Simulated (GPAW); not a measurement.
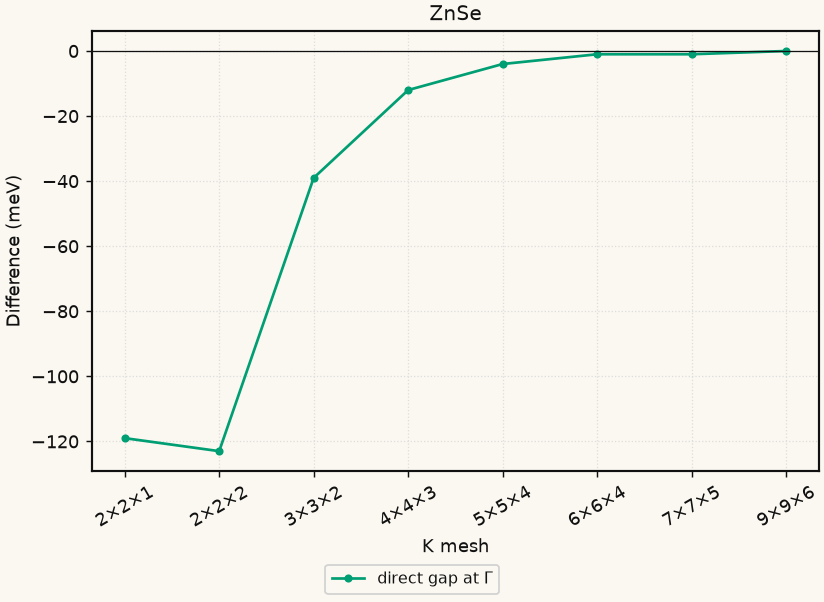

Gaps of ZnSe, space group P4/nmm (No. 129), 4 atoms in the cell (a = 4.108 Å, c = 6.070 Å (tetragonal axes)) as the k mesh is raised, all else fixed. The plot shows differences from the last run. Method: PBE, JTH PAW 2.0, PBE, no spin polarisation, no spin-orbit coupling, 600 eV cutoff, Fermi-Dirac smearing of 0.05 eV (GPAW).

Q: How well are these gaps converged with the k mesh?

A: The direct gap at Γ starts −119 meV from the last run and stays within 10 meV of it from 5×5×4 on.

| k mesh | direct gap at Γ (eV) |
| --- | --- |
| 2×2×1 | 1.833 |
| 2×2×2 | 1.829 |
| 3×3×2 | 1.913 |
| 4×4×3 | 1.940 |
| 5×5×4 | 1.948 |
| 6×6×4 | 1.951 |
| 7×7×5 | 1.951 |
| 9×9×6 | 1.952 |

Spin-orbit coupling is left out, which matters for Se. LDA, GGA and most meta-GGA functionals understate gaps. The usual form of ZnSe is zincblende.

Timing: 8 timed runs behind this took 9.3 s to 2.1 min of wall time each (median 33 s), on one thread of Arm Neoverse V1. The hosts were shared, so the times are rough.
